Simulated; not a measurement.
System: LiTe$_{16}$Mo$_{8}$ (cell charge +1, with a compensating background) (cell with a defect).

```
Te Mo Li
1.0
     3.49697    6.05693    0.00000
     3.49697   -6.05693    0.00000
     0.00000    0.00000  -13.70217
Te Mo Li
16 8 1
Direct
  0.16466 0.33003 0.88885
  0.16465 0.83107 0.88885
  0.66500 0.33072 0.88951
  0.66570 0.83108 0.88886
  0.33174 0.66412 0.38010
  0.33552 0.16599 0.37633
  0.82984 0.66032 0.37632
  0.82984 0.16602 0.37632
  0.33174 0.66411 0.11275
  0.33102 0.16376 0.11339
  0.83208 0.66482 0.11339
  0.83209 0.16376 0.11339
  0.16689 0.33448 0.62594
  0.16686 0.82883 0.62592
  0.66499 0.33071 0.62215
  0.66125 0.82884 0.62592
  0.16642 0.33347 0.24578
  0.16641 0.82943 0.24578
  0.66505 0.33076 0.24507
  0.66237 0.82943 0.24578
  0.33169 0.66408 0.75716
  0.33437 0.16539 0.75647
  0.83031 0.66135 0.75648
  0.83032 0.16540 0.75648
  0.99837 0.99747 0.50112
```

Computed without spin polarisation.

The calculation used DFT PBE+D3(BJ), scalar-relativistic, plane waves, PAW.

Predict the valence pseudo-density and electron localisation function between the atoms.

Li–Te (2.66 Å): ρ is about 0.28 e/Å³ halfway; the ELF peaks at about 0.75 in the valence shell of Te, 1.3 Å from its nucleus, and is about 0.75 at the midpoint.
Te–Mo (2.69 Å): the density is about 0.46 e/Å³ at the midpoint; the ELF is about 0.55 at the midpoint.

Does the calculation make it a metal, or give it a gap?

It is gapped, with a Kohn–Sham gap of 0.61 eV at the computed k-points (the band edges may lie off the mesh, which would make the gap smaller).

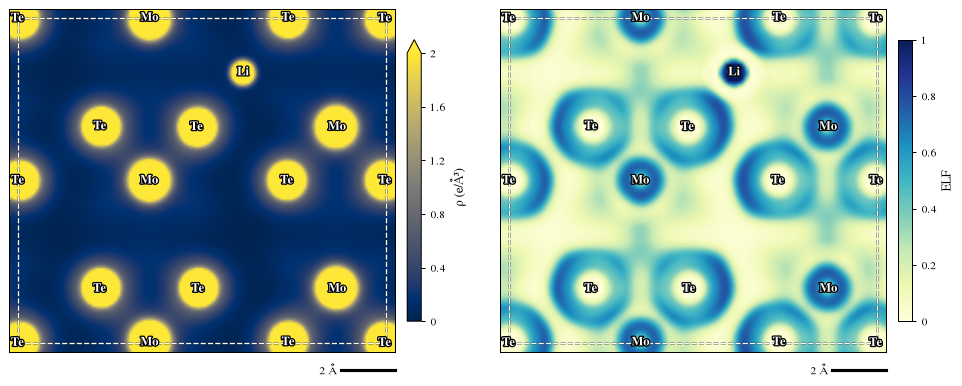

Computed valence pseudo-density and electron localisation function on the (110) plane of the calculation cell, in this order. 

In a PAW calculation such maps are meaningful between the atoms, not at the nuclei.

Cost: the PBE+D3(BJ) relaxation behind this (25 atoms in its input) took 1.7 min on 4 threads of Intel Xeon 6975P-C (Granite Rapids), with a peak memory of 2.9 GiB. Command: `dft run input.yaml --threads 4 --pin off --max-ram 10240MiB --backend cpu --events-out ev --progress --plain --runs-dir out`. The host was shared, so the time is rough. The program was a development build.
